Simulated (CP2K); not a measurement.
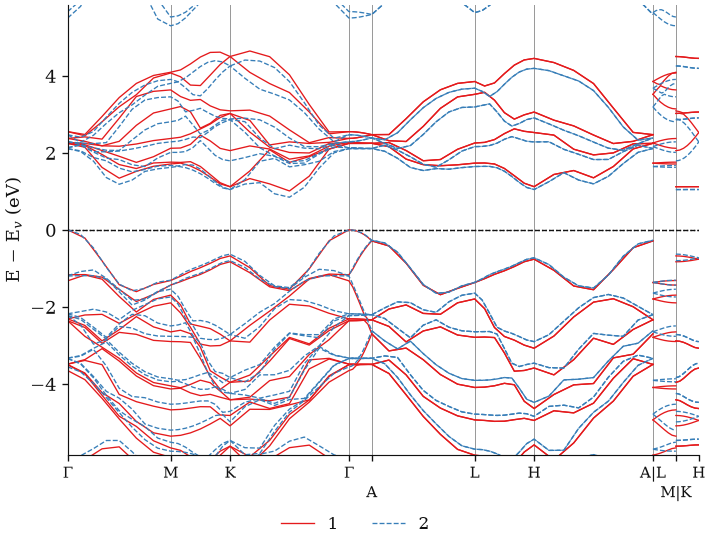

Band structures of MoS₂, space group P6_3/mmc (No. 194), 6 atoms in the cell (a = 3.169 Å, c = 12.324 Å (hexagonal axes)), by two methods on the same cell. Each is counted from its own valence-band top.

> Which curve is which? The methods: PBEsol, r2SCAN.

1 is r2SCAN; 2 is PBEsol. r2SCAN gives a gap of 1.01 eV along the path and PBEsol gives a gap of 0.85 eV along the path.

Settings. r2SCAN: POTENTIAL_UZH Mo GTH-SCAN-q14, S GTH-SCAN-q6; TZVP-MOLOPT-SCAN-GTH basis, no spin polarisation, no spin-orbit coupling, 10×10×3 k mesh, Fermi-Dirac smearing of 0.01 eV (CP2K). PBEsol: POTENTIAL_UZH Mo GTH-PBE-q14, S GTH-PBE-q6; TZVP-MOLOPT-PBE-GTH basis, no spin polarisation, no spin-orbit coupling, 10×10×3 k mesh, Fermi-Dirac smearing of 0.01 eV (CP2K).

The basis of atomic orbitals isn't converged, which shifts gaps and empty levels. Spin-orbit coupling is left out, which matters for Mo. LDA, GGA and most meta-GGA functionals understate gaps. PBEsol: the potentials were made for another functional.

Wall time of the runs with 6 atoms in the input: PBEsol band structure, 23 s on 4 MPI ranks of Arm Neoverse V2; r2SCAN band structure, 91 s on 2 MPI ranks of Arm Neoverse V1. Launch command of the longer: `OMP_NUM_THREADS=1 mpirun -n 2 cp2k.psmp -i mos2_bands.inp -o mos2_bands.out`. This isn't a like-for-like benchmark. The hosts were shared with other jobs.
